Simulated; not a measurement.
A series of calculations on Ca

## 1. Relaxation

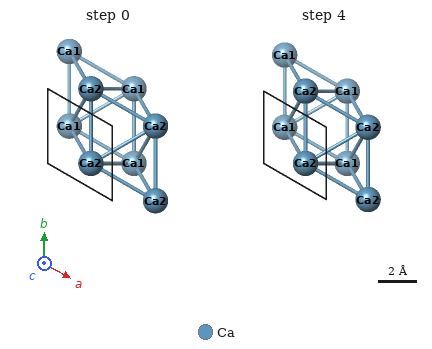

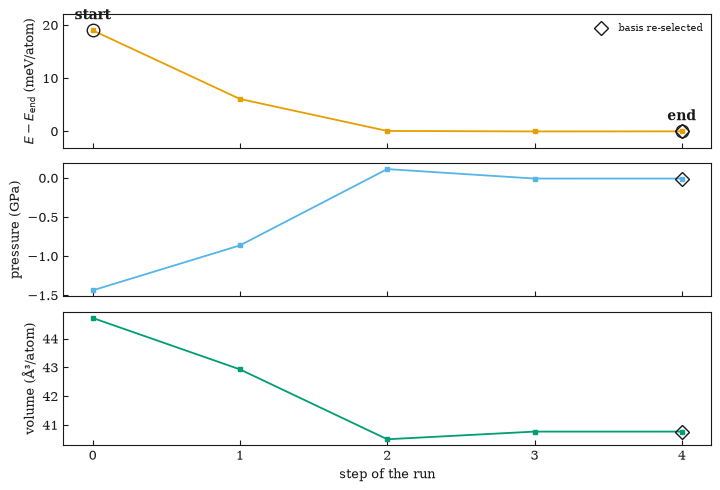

First and last geometry of a relaxation of a crystal of Ca (set up in P6_3/mmc), with the history of the run. Style: ball-and-stick. Shown: the cell of the calculation, repeated 2 × 2 × 1 with one cell outlined, along the c axis.

Theory: DFT PBEsol, scalar-relativistic, plane waves, PAW.

Input file:
```yaml
crystal:
  lattice:
    - [3.9799995206, 0.0, 0.0]
    - [-1.9899997603, 3.4467806919, 0.0]
    - [0.0, 0.0, 6.52]
  atoms:
    - { symbol: Ca, position: [0.3333333333, 0.6666666667, 0.25] }
    - { symbol: Ca, position: [0.6666666667, 0.3333333333, 0.75] }
basis:
  ecutwfc: 420
kpoints:
  mp_grid: { grid: [12, 12, 8] }
hamiltonian:
  xc: pbesol
scf:
  occupations: { method: gaussian, width: 0.1 }
output:
  forces: true
  stress: true
  eigenvalues: true
relax:
  adjacent_minimum: "off"
  f_tol: 0.005
  max_steps: 80
  cell: { stress_tol: 0.05 }
```

**Did the run converge, and what did it change?**

It converged. The atoms keep their places relative to the cell (all moves are under 0.005 Å). The volume changes by −8.8 %, with a = b 3.980 → 3.854 Å (−3.2 %), c 6.520 → 6.340 Å (−2.8 %). Some distances before and after: Ca1–Ca1 3.980 → 3.854 Å, Ca1–Ca2 3.988 → 3.873 Å. The space group stays P6_3/mmc (No. 194). The energy falls by 19.0 meV per atom in 3 accepted moves (4 points after the start). All forces vanish by symmetry, so only the cell relaxes. Pressure: −1.44 GPa at the start and −0.01 GPa at the end. At 1 point the geometry stayed and the basis and grid were re-selected for the new cell (energy shift of less than 0.05 meV per atom at most each time).

## 2. Relaxation

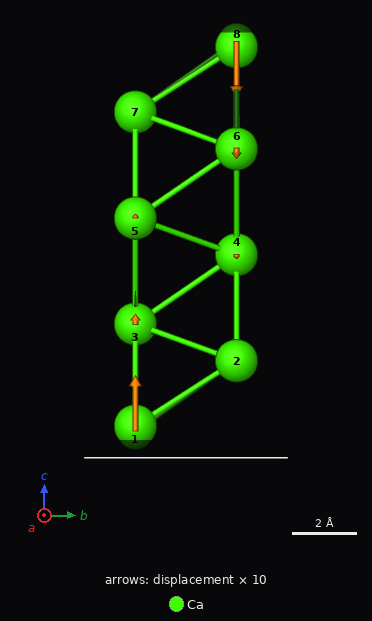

A relaxation of a slab of composition Ca (cut from the P6_3/mmc phase). The starting structure is drawn faded, the final one solid; orange arrows show the displacements, magnified 10 times.

A ball-and-stick model of the 2 × 1 repeat of the cell, outlined in the plane, without the vacuum, seen along the a axis.

Case: (1 0 0) slab, atoms relaxed. The slab is the (1 0 0) face of Ca.

These are results of DFT PBEsol, scalar-relativistic, plane waves, PAW, not measurements.

Input
```yaml
crystal:
  lattice:
    - [3.8536567445, 0.0, 0.0]
    - [0.0, 6.3401854572, 0.0]
    - [0.0, 0.0, 27.2370036734]
  atoms:
    - { symbol: Ca, position: [0.0, 0.25, 0.2753606854] }
    - { symbol: Ca, position: [0.0, 0.75, 0.3570477089] }
    - { symbol: Ca, position: [0.5, 0.25, 0.3978912206] }
    - { symbol: Ca, position: [0.5, 0.75, 0.4795782441] }
    - { symbol: Ca, position: [0.0, 0.25, 0.5204217559] }
    - { symbol: Ca, position: [0.0, 0.75, 0.6021087794] }
    - { symbol: Ca, position: [0.5, 0.25, 0.6429522911] }
    - { symbol: Ca, position: [0.5, 0.75, 0.7246393146] }
basis:
  ecutwfc: 420
kpoints:
  mp_grid: { grid: [9, 6, 1] }
hamiltonian:
  xc: pbesol
scf:
  occupations: { method: gaussian, width: 0.1 }
output:
  forces: true
  eigenvalues: true
relax:
  adjacent_minimum: "off"
  f_tol: 0.02
  max_steps: 60
efield:
  axis: 3
  dipole_correction: true
```

### What happened in the run?

Over 3 geometry steps the energy falls by 34.9 meV per cell of the calculation. Largest force component: 0.2 eV/Å at the start, 0.0048 eV/Å at the end. The largest moves relative to the layer's centre, 0.18 Å, are those of Ca1 and Ca8. Ca1 goes along the normal (+c). The cell doesn't change. Some distances before and after: Ca1–Ca3 3.854 → 3.732 Å, Ca1–Ca2 3.873 → 3.771 Å, Ca3–Ca4 3.873 → 3.843 Å, Ca2–Ca3 3.873 → 3.885 Å. Among the angles between lasting bonds that change: Ca2–Ca1–Ca2 109.9° → 114.4°, Ca2–Ca1–Ca3 60.2° → 62.4°.

## 3. A change

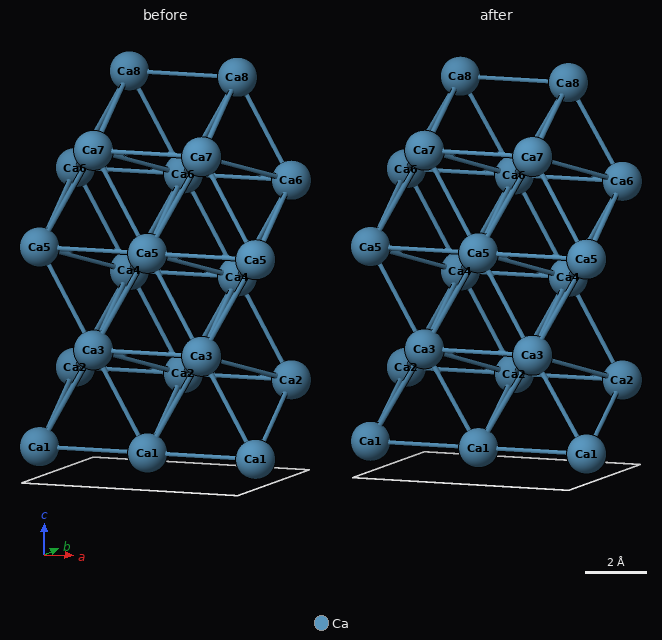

Left: a (1 0 0) slab of Ca as cut from the relaxed bulk. Right: the same structure after one change, at the same scale. The picture is a ball-and-stick view of the 2 × 1 repeat of the cell, outlined in the plane, without the vacuum, seen slightly off an axis.

These are results of an electronic-structure code, DFT PBEsol, scalar-relativistic, plane waves, PAW, not measurements. Settings: plane-wave cutoff 420 eV; occupations gaussian; smearing width 0.1 eV; no spin polarisation. The k-mesh is chosen for each cell (9×6×10, 9×6×1).

The atoms of the slab are relaxed at the bulk's in-plane cell.

### And its effect?

The surface energy (mean of the two faces) falls from 0.68 to 0.66 J/m². The top spacing, between the Ca and Ca planes, goes from 2.22 to 2.04 Å (−8.2 %), the bottom one (Ca to Ca) from 2.22 to 2.04 Å (−8.2 %). The cell stays as it was. The largest moves relative to the layer's centre, 0.18 Å, are those of Ca1 and Ca8. Ca1 goes along the normal (+c). Some distances before and after: Ca–Ca 3.854 → 3.732 to 3.854 Å, Ca–Ca 3.873 → 3.771 to 3.885 Å.

Wall times, where recorded: PBEsol cell relaxation (2 atoms), 16 s on 2 threads of Arm Neoverse V1; PBEsol single point (2 runs, 2 to 8 atoms), 10 to 72 s each on one thread (processor not recorded); PBEsol relaxation (8 atoms), 4.2 min on one thread (processor not recorded). Each time covers all that its run computed. Some hosts were shared, so the times are rough. The program was a development build.
